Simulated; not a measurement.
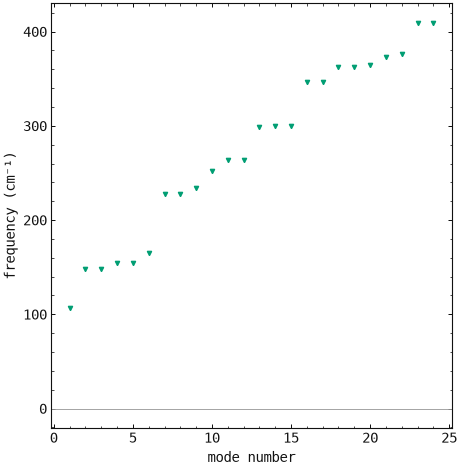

Plotted: zone-centre optical phonon frequencies (the three acoustic modes are left out).

Computed with an electronic-structure code: harmonic phonon frequencies at the zone centre with atoms at rest in the given cell, without the long-range term of polar modes, the three translations left out, imaginary frequencies are negative; plane waves with PAW datasets, Γ-centred k mesh. Level: PBEsol, no spin polarisation.

Q: For which of these solids was it computed?
A. TaSi₂, P6_422 (No. 181), 14.3 Å³/atom
B. Ti₂O, P-3m1 (No. 164), 11.9 Å³/atom
C. ZrS₂, P-3m1 (No. 164), 22.4 Å³/atom
D. AlGa₃N₄, P-43m (No. 215), 11.1 Å³/atom

A: A, TaSi₂: modes from 106.4 to 409.5 cm⁻¹. The others give: ZrS₂, modes from 159.2 to 323.2 cm⁻¹; Ti₂O, modes from 159.4 to 503.6 cm⁻¹; AlGa₃N₄, modes from 188.5 to 691.6 cm⁻¹.

For AlGa₃N₄, limits of the calculation: response not fully shown to be converged on the k mesh.

For TaSi₂, limits of the calculation: metal sensitive to the k mesh.

For Ti₂O, limits of the calculation: metal sensitive to the k mesh; no spin polarisation, a magnetic state may lie lower.

Time and hardware: 4 timed runs behind this (PBEsol phonon) took 1.9 to 8.9 min of wall time each, on 1 to 4 threads of various AMD EPYC and Intel Xeon processors. Launch command of the longest: `dft run input.yaml --threads 4 --pin off --max-ram 12288MiB --backend cpu --events-out ev --progress --plain --runs-dir out`. The hosts were shared, and the program was a development build.
